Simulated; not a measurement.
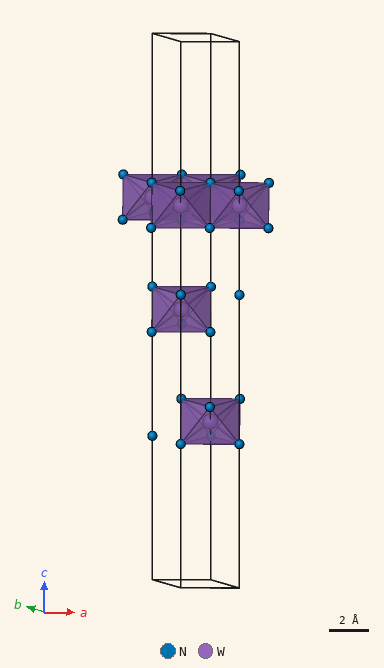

An orthographic polyhedral view of the structure, from the side at a slight tilt. Lines trace the edges of the simulation cell. Some atoms of the next cells are drawn as well.

WN2, a = 3.02 Å, b = 3.02 Å, c = 28.49 Å, α = 90.00°, β = 90.00°, γ = 120.00°.

Calculation details: unnamed code, DFT PBE, scalar-relativistic, plane waves, PAW; a basis cut at 420 eV, a 12×12×1 mesh of k-points, Gaussian smearing of 0.05 eV, no spin polarisation.

> Metal or not?

A semiconductor at this level, with a gap of 0.35 eV on the k-mesh (the true edges may lie between mesh points, so the gap can be somewhat smaller).

The model was built from a structure based on an entry of the Crystallography Open Database, from which, or from its relaxed cell, a slab was cut. Earlier steps of the study, as a rule a relaxation of our own, may have changed the cell and positions, so they can lie some per cent off the listed ones. A calculation with the program used it as input.

Time and hardware: the PBE single point behind this (9 atoms in its input) took 12 s of wall time on one thread of Intel Xeon 6975P-C (Granite Rapids), with a peak memory of 0.52 GiB. The host was shared with other jobs. The program was a development build.
